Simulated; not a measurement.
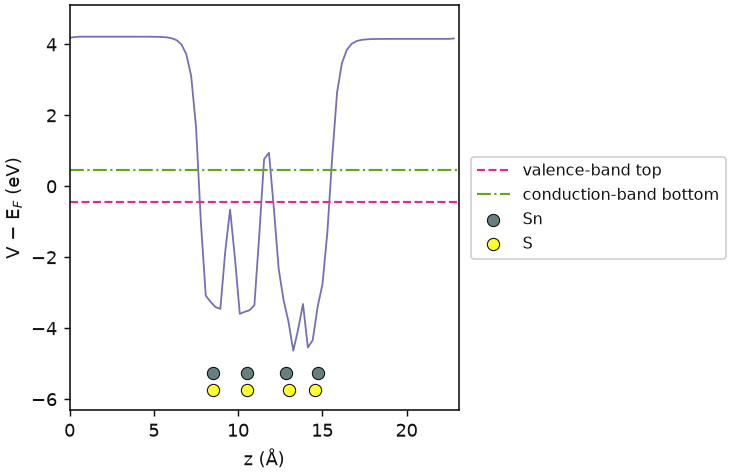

Plane-averaged electrostatic potential energy of an electron across the slab; circles at the bottom mark the heights of the atoms (positions after relaxation).

Structure: a (110) slab cut from SnS (Fm-3m), ended by SnS planes, 8 atoms in the cell; a = 4.06 Å, b = 5.74 Å, c = 23.09 Å, α = 90.00°, β = 90.00°, γ = 90.00°.

Method: DFT PBEsol, scalar-relativistic, plane waves, PAW, no spin polarisation, 7×5×1 k mesh.

### What are the ionisation potential and the electron affinity of the slab?

From the vacuum level at the right face the ionisation potential is 4.61 eV and the electron affinity 3.70 eV; at the left face they are 4.67 and 3.77 eV. The slab's gap, their difference before rounding, is 0.90 eV.

### How thick are slab and vacuum?

The outermost atoms are 6.2 Å apart, which leaves 16.8 Å of vacuum in a cell 23.1 Å high.

### Do the two faces differ, and what does that say about the slab's dipole?

The vacuum levels differ by 0.06 eV, so the slab carries a dipole along its normal. Atoms held fixed in the relaxation can make the faces differ, or add to their difference.

Timing: a run of the PBEsol relaxation behind this (8 atoms in its input) took 38 s of wall time on 2 threads of AMD EPYC 9R45 (Zen 5), with a peak memory of 0.87 GiB. Launch command: `dft run input.yaml --threads 2 --pin off --max-ram 5120MiB --backend cpu --events-out ev --progress --plain --runs-dir out`. The host was shared, and the program was a development build.
